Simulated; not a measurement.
## Single-point calculation, with input and output: W₂₄N₃₁ (charge +1) (part 1 of 2)

The run: single-point calculation of W₂₄N₃₁ (defect cell, 55 atoms in the cell, total charge +1). Method and program: DFT PBE, scalar-relativistic, plane waves, PAW, spin-polarised.

The structure derives from an entry of the Crystallography Open Database.

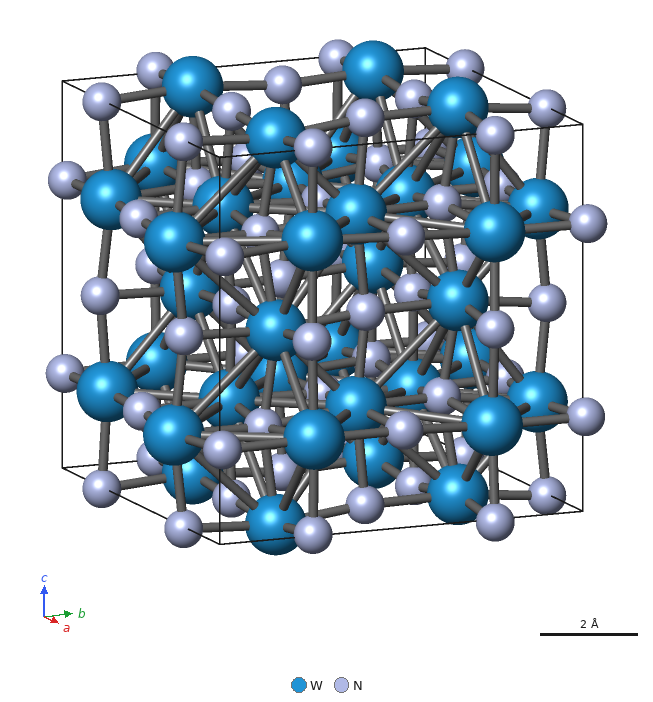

The input geometry (ball-and-stick view of the cell of the calculation, seen slightly off an axis). An atom can appear more than once, as a periodic image.

Input file
```yaml
crystal:
  lattice:
    - [8.244, 0.0, 0.0]
    - [0.0, 8.244, 0.0]
    - [0.0, 0.0, 8.244]
  atoms:
    - { symbol: W, position: [0.2536942736, 0.2488772419, 0.0141451234], spin: 0.2 }
    - { symbol: W, position: [0.2508915468, 0.2437454149, 0.4888162507], spin: 0.2 }
    - { symbol: W, position: [0.2612587876, 0.7426655519, 0.0133023021] }
    - { symbol: W, position: [0.2591106757, 0.7420961882, 0.517232347] }
    - { symbol: W, position: [0.7550780151, 0.2606715533, -0.0193007383] }
    - { symbol: W, position: [0.7553196195, 0.2617290094, 0.482917146] }
    - { symbol: W, position: [0.7597733977, 0.7599462665, 0.0167820014] }
    - { symbol: W, position: [0.7581983739, 0.760544198, 0.5177635809] }
    - { symbol: W, position: [0.0126540266, 0.2544887188, 0.2532260515], spin: 0.2 }
    - { symbol: W, position: [-0.0191484016, 0.2634287974, 0.7590338714] }
    - { symbol: W, position: [-0.0182012963, 0.7580635172, 0.2398185147] }
    - { symbol: W, position: [-0.0180168809, 0.7646255768, 0.7395856582] }
    - { symbol: W, position: [0.4846827556, 0.2499713578, 0.2506539318], spin: 0.2 }
    - { symbol: W, position: [0.4833245832, 0.2339596114, 0.7518680998] }
    - { symbol: W, position: [0.4855202356, 0.755156592, 0.23572036] }
    - { symbol: W, position: [0.4839964073, 0.7354931767, 0.7389082009] }
    - { symbol: W, position: [0.2532283538, 0.0144329925, 0.2466034525], spin: 0.2 }
    - { symbol: W, position: [0.2624220689, 0.0209164537, 0.7440921482] }
    - { symbol: W, position: [0.2518814279, 0.4855102432, 0.2492118149], spin: 0.2 }
    - { symbol: W, position: [0.2603682428, 0.5219758185, 0.7434702605] }
    - { symbol: W, position: [0.7561293574, -0.0204068816, 0.2366756952] }
    - { symbol: W, position: [0.761111172, -0.0200259064, 0.7366301613] }
    - { symbol: W, position: [0.7561902494, 0.481305642, 0.2668763571] }
    - { symbol: W, position: [0.7597537588, 0.4804901257, 0.7654828245] }
    - { symbol: "N", position: [0.2309393324, 0.2705534054, 0.7514697825] }
    - { symbol: "N", position: [0.2343311851, 0.7496008256, 0.2648929969] }
    - { symbol: "N", position: [0.2304699595, 0.772139969, 0.7664964908] }
    - { symbol: "N", position: [0.7462911498, 0.2294209344, 0.2339544817] }
    - { symbol: "N", position: [0.7308271579, 0.2286694226, 0.7316635821] }
    - { symbol: "N", position: [0.7323783349, 0.7271288688, 0.2676010802] }
    - { symbol: "N", position: [0.7318741585, 0.7291330761, 0.7665823183] }
    - { symbol: "N", position: [0.252892164, -0.0006390173, -0.0036664476] }
    - { symbol: "N", position: [0.2517877314, -0.0048833403, 0.4954235064] }
    - { symbol: "N", position: [0.2522857468, 0.4972408527, -0.0025202919] }
    - { symbol: "N", position: [0.2532453334, 0.4949509924, 0.4975052814] }
    - { symbol: "N", position: [0.7543500787, 0.0074071562, -0.0086642278] }
    - { symbol: "N", position: [0.7546452103, 0.0076333977, 0.4899381754] }
    - { symbol: "N", position: [0.7554946969, 0.5062743777, 0.0108537186] }
    - { symbol: "N", position: [0.7546447539, 0.5081051326, 0.5100047928] }
    - { symbol: "N", position: [0.0048836964, 0.2551903841, 0.00458805] }
    - { symbol: "N", position: [0.0037814751, 0.2527845371, 0.5038777295] }
    - { symbol: "N", position: [0.0090501387, 0.7548197513, -0.0055441261] }
    - { symbol: "N", position: [0.0075093731, 0.7547599617, 0.4933001263] }
    - { symbol: "N", position: [0.5037725167, 0.2477607405, -2.5567e-06] }
    - { symbol: "N", position: [0.5035814455, 0.2484367211, 0.4997296487] }
    - { symbol: "N", position: [0.5090185624, 0.7489977022, -0.0097031913] }
    - { symbol: "N", position: [0.5062023983, 0.7472730249, 0.4906400273] }
    - { symbol: "N", position: [0.0041801873, 0.0060297107, 0.2445786893] }
    - { symbol: "N", position: [0.0083283002, 0.0103130867, 0.744314702] }
    - { symbol: "N", position: [0.0042028835, 0.5057321836, 0.2524861298] }
    - { symbol: "N", position: [0.0067256445, 0.5095478667, 0.7543472638] }
    - { symbol: "N", position: [0.5039617693, 0.0015786506, 0.2460037137] }
    - { symbol: "N", position: [0.5088676527, -0.0099050287, 0.7454167701] }
    - { symbol: "N", position: [0.5032566395, 0.5002783517, 0.2503946234] }
    - { symbol: "N", position: [0.5064618319, 0.4901489669, 0.7481979817] }
magnetization:
  spin_polarized: true
total_charge: 1
basis:
  ecutwfc: 420
  fft_grid_basis: typed
kpoints:
  mp_grid: { grid: [2, 2, 2] }
hamiltonian:
  xc: pbe
  pseudopotentials: { kind: paw }
scf:
  occupations: { method: gaussian, width: 0.05 }
output:
  forces: true
  stress: false
  eigenvalues: true
  bader: true
  write_density: true
  volumetric_format: npy
  populations: true
```

Run on 8 threads of Arm Neoverse V2, 24 GiB of memory available, shared host.

Command:
```bash
dft run input.yaml --threads 8 --pin off --max-ram 16384MiB --backend cpu --events-out ev --progress --plain --runs-dir out
```

What the program printed
```
Engine: dft, aarch64-unknown-linux-gnu
Pseudopotentials: kind: paw
Pseudopotential: W, paw, valence charge 14, recommended cutoff 420 eV (normal), W.paw
Pseudopotential: N, paw, valence charge 5, recommended cutoff 420 eV (normal), N.paw
Functional definition: PBE
  parameter kappa = 0.804
  parameter beta = 0.06672455060314922
  exchange = pbe_x(kappa = kappa, mu = beta*pi^2/3)
  correlation = pbe_c(beta = beta)
Crystal: 55 atoms, lattice volume = 560.291 Å³
Basis set: ecut = 420 eV, 11019 PW (Γ), exchange–correlation on 120×120×120 points (8 copies of the dense FFT grid, shifted against one another)
Bands: 301, of which v1, the nominal top of the filled ones, is band 245 counted from 1 (244 counted from 0)
Symmetry: 1 space group operations
Space group: P1 (ITA 1), of the structure as read, at distance tolerance 8.2e-5 Å
Magnetic group: BNS 1.1 (UNI 1), of the structure as read, at distance tolerance 8.2e-5 Å
k-points: 8
Non-local potential: W, projectors of the file, l = 0: 3, l = 1: 2, l = 2: 2, l = 3: 1
Non-local potential: N, projectors of the file, l = 0: 2, l = 1: 2, l = 2: 1
PAW form: soft (Blöchl's): semilocal exchange-correlation on the pseudo side does not see the compensation charge
PAW one-centre angular grid: W, 590 points (default); XC on 64 Gauss nodes
PAW one-centre angular grid: N, 110 points (default); XC on 64 Gauss nodes
Initial density: superposition of atomic densities (chi_scale 0.1, normalization cell, long waves kept (reshape's long-wave potential 0.05 eV rms))
Starting moments: Σ|m| = 1.2 μB on 6 of 55 sites
Initial wavefunctions: pseudopotential atomic-orbital guess
Functional: x = pbe(κ = 0.804, μ = 0.2195149727645171), c = pbe(β = 0.06672455060314922)
SCF iter   1: F=—  HF=-261208.606106 eV  |F-HF|=—  |Δ(HF+E_count)|=         —  Δρ=8.17e-2 (↑8.17e-2 ↓8.11e-2)  dr2=1.69e2  dr2_m=3.80e-2  M=0.096 μB ∫|m|=0.176 μB  β_m=0.30  ethr=3.10e-3  ⟨swp⟩=6.6  Hψ=17689  notcnv=0  defer=351
Mixer restart at iter 1: flushing history
preconditioner: auto → Kerker (q_TF=auto, 2.668 Å⁻¹)  [metal: Δε(μ)=0.006 eV  Ē_g=10.677 eV  σ=0.050 eV  W_gap=0.07  n_scr=178 (ndim 8)  ℏωp=27.1 eV  f_vac=0.000  D(μ)=11.75/eV (n_scr^D=80)]
spin=Collinear: Kerker preconditioning applied to the charge; magnetization (m = ρ↑ − ρ↓) channel mixes plain (no charge-response kernel on spin).
SCF iter   2: F=—  HF=-261176.427334 eV  |F-HF|=—  |Δ(HF+E_count)|=    3.22e1  Δρ=4.16e-2 (↑4.16e-2 ↓4.10e-2)  dr2=4.25e1  dr2_m=2.02e-2  M=0.055 μB ∫|m|=0.133 μB  β_m=0.44  ethr=3.10e-3  ⟨swp⟩=3.0  Hψ=8140  notcnv=0  defer=784
SCF iter   3: F=—  HF=-261166.370447 eV  |F-HF|=—  |Δ(HF+E_count)|=    1.01e1  Δρ=1.48e-2 (↑1.48e-2 ↓1.47e-2)  dr2=3.46e0  dr2_m=3.13e-3  M=0.025 μB ∫|m|=0.083 μB  β_m=0.72  ethr=3.10e-3  ⟨swp⟩=3.1  Hψ=8121  notcnv=0  defer=773
SCF iter   4: F=—  HF=-261166.320744 eV  |F-HF|=—  |Δ(HF+E_count)|=   4.97e-2  Δρ=4.31e-3 (↑4.31e-3 ↓4.29e-3)  dr2=8.42e-1  dr2_m=5.47e-5  M=0.008 μB ∫|m|=0.029 μB  β_m=0.79  ethr=7.05e-4  ⟨swp⟩=2.2  Hψ=6560  notcnv=0  defer=773
SCF iter   5: F=—  HF=-261166.242898 eV  |F-HF|=—  |Δ(HF+E_count)|=   7.78e-2  Δρ=1.47e-3 (↑1.47e-3 ↓1.45e-3)  dr2=1.94e-1  dr2_m=7.49e-6  M=0.002 μB ∫|m|=0.012 μB  β_m=0.89  ethr=1.72e-4  ⟨swp⟩=2.9  Hψ=7521  notcnv=0  defer=769
SCF iter   6: F=—  HF=-261166.242379 eV  |F-HF|=—  |Δ(HF+E_count)|=   5.19e-4  Δρ=1.06e-3 (↑1.06e-3 ↓1.06e-3)  dr2=4.19e-2  dr2_m=2.30e-7  M=0.000 μB ∫|m|=0.002 μB  β_m=0.86  ethr=3.97e-5  ⟨swp⟩=2.4  Hψ=6673  notcnv=0  defer=765
SCF iter   7: F=—  HF=-261166.248204 eV  |F-HF|=—  |Δ(HF+E_count)|=   5.83e-3  Δρ=5.91e-4 (↑5.86e-4 ↓5.91e-4)  dr2=1.91e-2  dr2_m=2.14e-7  M=0.000 μB ∫|m|=0.001 μB  β_m=0.93  ethr=8.55e-6  ⟨swp⟩=2.0  Hψ=7052  notcnv=0  defer=765
SCF iter   8: F=—  HF=-261166.248997 eV  |F-HF|=—  |Δ(HF+E_count)|=   7.93e-4  Δρ=2.75e-4 (↑2.75e-4 ↓2.75e-4)  dr2=3.59e-3  dr2_m=6.63e-8  M=0.000 μB ∫|m|=0.001 μB  β_m=0.97  ethr=3.90e-6  ⟨swp⟩=2.0  Hψ=6782  notcnv=0  defer=765
SCF iter   9: F=—  HF=-261166.249628 eV  |F-HF|=—  |Δ(HF+E_count)|=   6.31e-4  Δρ=1.65e-4 (↑1.65e-4 ↓1.64e-4)  dr2=8.34e-4  dr2_m=1.41e-8  M=-0.000 μB ∫|m|=0.000 μB  β_m=0.89  ethr=7.33e-7  ⟨swp⟩=2.0  Hψ=7092  notcnv=0  defer=765
SCF iter  10: F=—  HF=-261166.249693 eV  |F-HF|=—  |Δ(HF+E_count)|=   6.48e-5  Δρ=5.85e-5 (↑5.85e-5 ↓5.80e-5)  dr2=1.18e-4  dr2_m=1.02e-8  M=-0.000 μB ∫|m|=0.000 μB  β_m=0.91  ethr=1.70e-7  ⟨swp⟩=2.0  Hψ=7190  notcnv=0  defer=765
SCF iter  11: F=—  HF=-261166.249698 eV  |F-HF|=—  |Δ(HF+E_count)|=   5.34e-6  Δρ=2.20e-5 (↑2.19e-5 ↓2.20e-5)  dr2=1.54e-5  dr2_m=2.00e-9  M=-0.000 μB ∫|m|=0.000 μB  β_m=0.86  ethr=2.41e-8  ⟨swp⟩=2.0  Hψ=7104  notcnv=0  defer=765
SCF iter  12: F=—  HF=-261166.248825 eV  |F-HF|=—  |Δ(HF+E_count)|=   8.74e-4  Δρ=1.31e-5 (↑1.31e-5 ↓1.30e-5)  dr2=4.61e-6  dr2_m=5.42e-10  M=-0.000 μB ∫|m|=0.000 μB  β_m=0.90  ethr=3.13e-9  ⟨swp⟩=3.0  Hψ=10918  notcnv=0  defer=765
SCF iter  13: F=—  HF=-261166.248825 eV  |F-HF|=—  |Δ(HF+E_count)|=   4.08e-7  Δρ=4.36e-6 (↑4.34e-6 ↓4.36e-6)  dr2=6.38e-7  dr2_m=4.35e-11  M=-0.000 μB ∫|m|=0.000 μB  β_m=0.91  ethr=9.41e-10  ⟨swp⟩=2.0  Hψ=7046  notcnv=0  defer=765
SCF iter  14: F=—  HF=-261166.248825 eV  |F-HF|=—  |Δ(HF+E_count)|=   6.05e-9  Δρ=2.12e-6 (↑2.12e-6 ↓2.12e-6)  dr2=1.10e-7  dr2_m=3.64e-12  M=-0.000 μB ∫|m|=0.000 μB  β_m=0.82  ethr=1.30e-10  ⟨swp⟩=2.0  Hψ=7102  notcnv=0  defer=765
SCF iter  15: F=—  HF=-261166.248825 eV  |F-HF|=—  |Δ(HF+E_count)|=   2.21e-9  Δρ=7.86e-7 (↑7.83e-7 ↓7.86e-7)  dr2=2.26e-8  dr2_m=8.48e-13  M=-0.000 μB ∫|m|=0.000 μB  β_m=0.91  ethr=2.25e-11  ⟨swp⟩=2.0  Hψ=7082  notcnv=0  defer=765
SCF iter  16: F=-261166.248825 eV  HF=-261166.248825 eV  |F-HF|=3.90e-9  |Δ(HF+E_count)|=   4.98e-9  Δρ=3.74e-7 (↑3.74e-7 ↓3.73e-7)  dr2=7.15e-9  dr2_m=1.20e-13  M=-0.000 μB ∫|m|=0.000 μB  ethr=4.61e-12  ⟨swp⟩=10.5  Hψ=21588  notcnv=0
SCF 1 converged in 16 iterations: F = -261166.248825 eV  dr2 = 7.15e-9
  greatest PAW one-centre occupation: 1.000 electrons in one spin orbital (limit 2), on the W atom at site 18 (counted from 0), in its partial waves of l = 0
```

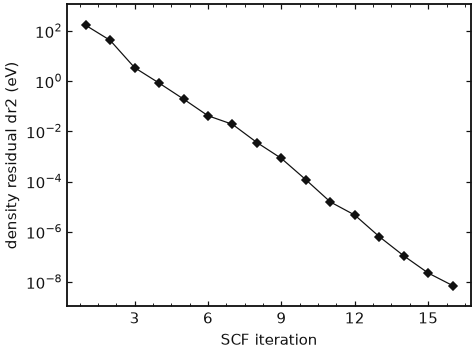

Convergence of the self-consistent field: density residual dr2 against the SCF iteration. The residual falls at every step.

```
WARN: the starting moments were not kept: the SCF closed with an absolute magnetisation of 2.1e-6 μB, where they sum to 1.2 μB in size (6 sites). That is at most 0.1 of that sum. Measured as dr2_m measures the in/out step, that magnetisation stands 7.3e-14 eV from none, at or under the dr2_threshold of 1.0e-7 eV: it is no larger than a step whose dr2_m would equal this threshold. The system may hold no moment; this SCF shows only that its start led to no more than that. To try another start: raise the starting moments (crystal.atoms[].spin, magnetization.per_species, magnetization.initial_magnetization, or on a non-collinear deck that types none of these the spinor_matrix: blocks that start its atoms; where the total moment is fixed, keep their sum and leave initial_magnetization as it is; typed ones take the place of any that the run laid by itself, positive ones on a crystal's lanthanoids without a Hubbard term where scf.initial_density.shell_occupations: [] is typed) or, if the notice of its spin-set hold's release reads "site moments contracting" or "site moments show no strong build", lengthen the hold (scf.mixing.spin_hold: { on: { confirm: 4 } }). Each may lead to a state that holds a moment. A second SCF, from the converged charge density, with the starting moments and any scf.initial_density.shell_occupations laid on it anew, would have followed, and was not run: the deck does not ask for one (magnetization.retry_lost_moments is false, the default). To let it run, set magnetization.retry_lost_moments: true and run the deck again, where that key's refused combinations let it; where memory then withholds it, that run's warning says so.
SCF converged after 16 iterations
Magnetization: -0.0000 μB (245.0000 up, 245.0000 down)
Absolute magnetization: 0.0000 μB (∫|ρ↑−ρ↓|, with the PAW one-centre terms)
Spin contamination: 0.0000 ħ² per cell (⟨S²⟩ above its minimum at these occupations)
Per-site moments (μB) at R_I (Å): [(-2.7065239271966024e-9, 0.8465105414408963), (-1.9483257322475113e-8, 0.8424553000622494), (-7.90346696464224e-8, 0.836892661512606), (-3.679478050735997e-8, 0.8433633059630316), (-7.781810697938104e-9, 0.8414819766303863), (-2.965771908632121e-8, 0.8428906692749152), (-1.2839877144716598e-8, 0.8461662871275781), (-4.819737617128743e-8, 0.8456613918258262), (-7.360157462734923e-9, 0.8459246681875262), (-2.2703463582577218e-8, 0.8395010461718935), (-4.2160931224466594e-8, 0.8395955425842921), (-6.68253985271132e-9, 0.8404408057561088), (3.6123393194115376e-8, 0.8473846766172407), (-2.4781651399923047e-8, 0.8341235794850638), (-4.5212890320300685e-8, 0.8386779443614506), (1.1470628230935717e-8, 0.8384155962473063), (-4.294562022996987e-8, 0.8474355938502561), (-1.0248472428967435e-7, 0.8446159304106623), (-1.3056456827353923e-8, 0.8449820369882509), (-3.792695946499826e-8, 0.8418229777026548), (-2.9702495567112258e-8, 0.8396814599876201), (-3.055044421228888e-8, 0.8444559764061257), (-5.116484278462791e-8, 0.8318189925516399), (-1.6438858925541288e-8, 0.8391398829235377), (-2.7844453409909607e-8, 0.851194652061282), (-1.7442983647712576e-8, 0.8601550652855616), (-8.01511738397259e-9, 0.8503418235699589), (-1.1178478558923891e-8, 0.8502858188863237), (-8.75077312441905e-9, 0.8446610368596186), (-1.4546661584332543e-8, 0.8398751255279521), (-7.063848703897388e-9, 0.8484583395043738), (1.597395420849437e-8, 0.8506810025388675), (1.2522995406941168e-8, 0.8458033682356622), (2.1215958636588477e-9, 0.836892661512606), (6.128193457563495e-10, 0.8418229777026548), (1.768179746818176e-8, 0.8396814599876201), (1.7398764201215168e-8, 0.8444559764061257), (9.235739320841183e-9, 0.8391398829235377), (2.9216998049284436e-8, 0.8318189925516399), (-1.3023272853315668e-8, 0.8395010461718935), (-1.2754535539612535e-8, 0.8424553000622494), (2.0646774763728104e-8, 0.8395955425842921), (1.2287555552927505e-8, 0.8426854836138522), (-2.5234978598536053e-8, 0.8479611996389574), (-1.6185753085751366e-8, 0.8494700383952285), (5.974986636907825e-9, 0.8386779443614506), (1.0872263812510375e-8, 0.845307953967587), (1.5977853201923467e-9, 0.8459246681875262), (2.2392852740640785e-8, 0.8404408057561088), (-6.116184507729306e-10, 0.8451440354362881), (1.7305844407001855e-8, 0.841728039111213), (-1.518308759295672e-8, 0.8410658497170087), (2.512183370527501e-8, 0.8341235794850638), (-8.900944551881461e-9, 0.8535472142104588), (1.7850728825465306e-8, 0.8384155962473063)]
Free energy (F): -261166.248825 eV
Harris-Foulkes:  -261166.248825 eV  (|F-HF|=3.90e-9)
Internal energy: -261166.230740 eV  (E = F + TS)
E sigma→0 (E₀):  -261166.239782 eV
Entropy (-TS):   -0.018085 eV (-0.329 meV/atom)
Fermi energy:    19.630046 eV
--- Per-component energies (eV) ---
  E_band       = -1825.324582
  E_kinetic    = 14998.705353
  E_local      = -22619.154200  (includes V_loc(G=0)·N_el)
  E_nonlocal   = 1406.174604
  E_hartree    = 8061.218703
  E_xc         = -8299.588932
  E_vxc        = -8140.167823  (∫ρ·V_xc dr)
  E_paw        = -209446.674139  (= ΣΔE_a)
  E_vpaw       = -3593.323060  (= ΣTr[D̂ρ^β])
  E_aug_tail   = 0.001875  (compensation charges beyond the density's cutoff)
  E_ewald      = -45266.914005
  E_smearing   = -0.018085  (= −TS)
  E_closure    = 0.000000  (closes the sum)
  E_deformation_potential = 26.885632  (in the stress; not in F)
  Σ components = -261166.248825   (vs F -261166.248825, Δ=0.00e0)
--- Forces (eV/Å), atoms counted from 1 ---
  atom   1  W     -0.14332102    -0.12920852    -0.01884940
  atom   2  W      0.01593394     0.17106389    -0.04371407
  atom   3  W     -0.02428433     0.12645562    -0.26299603
  atom   4  W      0.05632127    -0.00343602    -0.06709900
  atom   5  W     -0.01272007     0.01457790     0.01095345
  atom   6  W     -0.10046294     0.06386990     0.11960985
  atom   7  W     -0.01844228     0.00712066    -0.17443335
  atom   8  W     -0.05609748     0.03282292    -0.04487998
  atom   9  W      0.02397601    -0.07269509    -0.08175532
  atom  10  W      0.12839677    -0.01694804    -0.04609816
  atom  11  W      0.19098985    -0.04549606     0.02410735
  atom  12  W      0.09517920    -0.08064993     0.00865841
  atom  13  W      0.06460457     0.07308019     0.03528818
  atom  14  W      0.14824893     0.02006829    -0.09570052
  atom  15  W      0.12430838    -0.05395548     0.04023943
  atom  16  W      0.05203397    -0.03614486    -0.01572358
  atom  17  W     -0.10110669     0.04975981    -0.03619093
  atom  18  W     -0.04619304    -0.15849614     0.19167941
  atom  19  W      0.01628016    -0.03123156     0.21306561
  atom  20  W     -0.07093429    -0.07948927     0.04108240
  atom  21  W     -0.03588073     0.09657572    -0.02057871
  atom  22  W      0.01611121     0.09574898    -0.02306741
  atom  23  W     -0.09024960     0.05748139     0.04515317
  atom  24  W      0.00157040     0.09612074     0.09905107
  atom  25  N      0.06729393    -0.00376787    -0.07053523
  atom  26  N      0.05498458    -0.04470858    -0.07372801
  atom  27  N     -0.03591677    -0.06816336    -0.08305234
  atom  28  N      0.05050124     0.01147745     0.04156349
  atom  29  N      0.08198884    -0.00293264     0.07293358
  atom  30  N      0.04489501     0.04788437    -0.01481284
  atom  31  N      0.05421203     0.03010389    -0.01405883
  atom  32  N      0.01995614     0.00954781     0.04195357
  atom  33  N      0.00804079     0.03877750     0.06128059
  atom  34  N      0.01200417     0.10134937     0.08823630
  atom  35  N     -0.01935881    -0.01712132    -0.02110903
  atom  36  N     -0.01995219    -0.03771684     0.04775007
  atom  37  N      0.02493042    -0.01838432     0.03317294
  atom  38  N     -0.02201751    -0.02989815     0.01318582
  atom  39  N     -0.00508625    -0.06809022    -0.04190975
  atom  40  N     -0.01260985    -0.01952787     0.02334692
  atom  41  N     -0.07902927    -0.00638742    -0.07615282
  atom  42  N     -0.00471320    -0.01212534     0.06586252
  atom  43  N     -0.02410424    -0.00895638    -0.00796352
  atom  44  N     -0.05898814     0.00858833    -0.01204133
  atom  45  N     -0.05288423     0.02736828    -0.01676626
```

Run time: the run behind this (55 atoms in its input) took 2.8 min on 8 threads of Arm Neoverse V2. The machine was shared with other jobs. The program was a development build.
